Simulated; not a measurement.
```xyz
6
Lattice="3.5405 0.0000 0.0000 0.0000 4.7555 0.0000 0.0000 0.0000 8.3940" Properties=species:S:1:pos:R:3 pbc="T T T"
Br    1.7702    2.3777    2.8039
Br    0.0000    0.0000    5.5901
Cr    0.0000    2.3777    1.0179
Cr    1.7702    0.0000    7.3762
S     0.0000    0.0000    0.5918
S     1.7702    2.3777    7.8023
```

Space group Pmmn; a structure from a database of computed crystals, not necessarily the ambient phase; spin-polarised.

These are results of Kohn-Sham DFT of a periodic cell, r2SCAN, built-in PAW, not measurements.

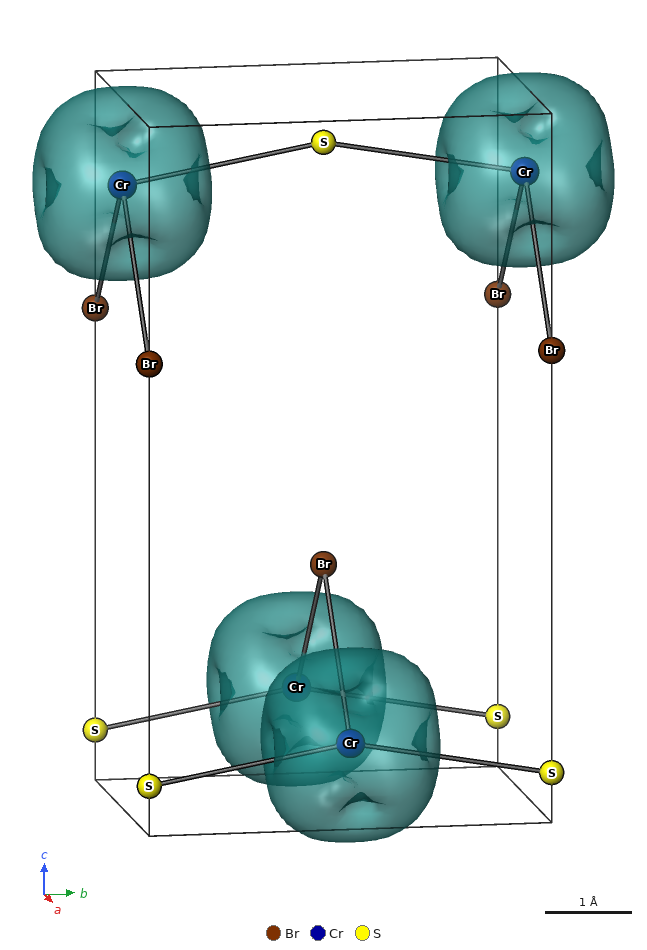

CrSBr. Isosurface of the magnetisation density (up minus down) at +0.08 e/Å³ (teal), seen slightly off an axis. Sticks mark near contacts.

In a PAW calculation such maps are meaningful between the atoms, not at the nuclei.

**Where is the spin, and how is it ordered?**

The spin density sits on Cr: +2.8 μB (×2) in one cell of 6 atoms, with smaller moments on other sites: S (up to −0.12 μB): parallel moments (a ferromagnetic arrangement) in this solution. The cell of the calculation (6 atoms) carries 6.0 μB of net spin moment.

Timing: the r2SCAN band structure behind this (6 atoms in its input) took 63 s on 2 threads of Intel Xeon 6975P-C (Granite Rapids), with a peak memory of 1.5 GiB. Command: `dft run input.yaml --threads 2 --pin off --max-ram 5632MiB --backend cpu --events-out ev --progress --plain --runs-dir out`. The host was shared with other jobs. The program was a development build.
